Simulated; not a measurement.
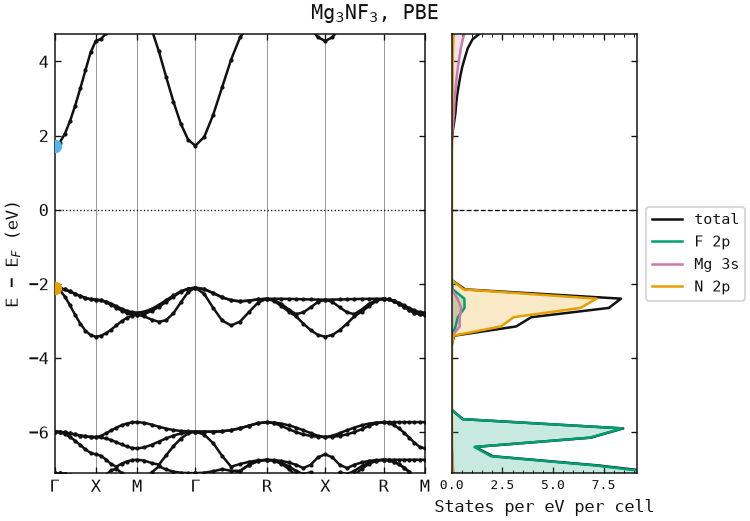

Band structure and density of states of Mg3NF3, space group Pm-3m (No. 221), 7 atoms in the cell. Computed with an electronic-structure code: DFT with PBE, PAW plane waves, no spin polarisation, 6×6×6 k mesh, 420 eV cutoff. Energies are counted from the Fermi level. The path runs straight from each named point to the next. The partial curves are projected on Löwdin-orthogonalised atomic shells.

The bands leave a gap. The gap along this path is 3.83 eV and direct: both edges lie at Γ. Three bands meet at the valence-band top at Γ: it is triply degenerate (spin aside). The direct gaps are 6.98 eV at X and 3.83 eV at Γ. By projected weight, the top eV of the valence band is N 2p (85 %).

Run time: the run behind this (7 atoms in its input) needed 36 s of wall time on one thread (processor not recorded). The program was a development build.
